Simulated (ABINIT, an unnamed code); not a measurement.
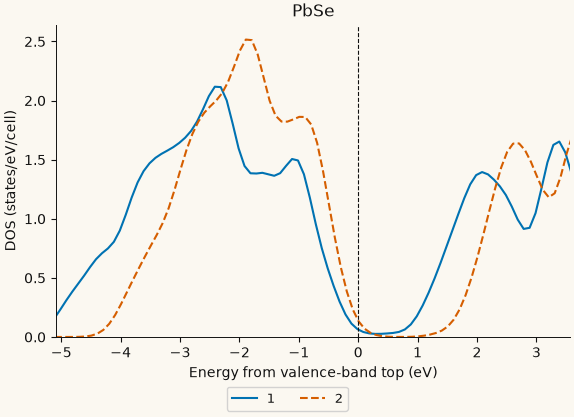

Total densities of states of rocksalt PbSe, space group Fm-3m (No. 225), 2 atoms in the primitive cell (cubic a = 6.121 Å), by two methods on the same cell. The DOS curves are built from the levels of the k mesh with Gaussians 0.55 eV wide, which also blur the band edges; ripples of that width can come from the mesh. Each is counted from its own valence-band top.

Question: Which curve is which? The methods: HLE16 (ABINIT), r2SCAN (unnamed code).

Answer: 1 is r2SCAN (unnamed code); 2 is HLE16 (ABINIT). r2SCAN (unnamed code) gives a gap of 0.57 eV and HLE16 (ABINIT) gives a gap of 1.42 eV.

Settings. r2SCAN (unnamed code): unnamed-code PAW, no spin polarisation, no spin-orbit coupling, 8×8×8 k mesh, 500 eV cutoff, Fermi-Dirac smearing of 0.05 eV (unnamed code). HLE16 (ABINIT): JTH PAW PBE v2.0, no spin polarisation, no spin-orbit coupling, 8×8×8 k mesh, 463 eV cutoff, Fermi-Dirac smearing of 0.05 eV (ABINIT).

Gaps are the smallest over all k points computed. The two runs differ in program as well. Spin-orbit coupling is left out, which matters for Pb and Se. r2SCAN (unnamed code): the PAW data sets were made with another functional. HLE16 (ABINIT): the potentials were made for a functional far from this one. HLE16 (ABINIT): the potentials were made for another functional.

Wall-clock times with 2 atoms in the input: r2SCAN band structure in the unnamed code, 8.9 s on 2 threads of Arm Neoverse V1. Time covers all that its run computed. The hosts were shared, and the unnamed code was a development build.
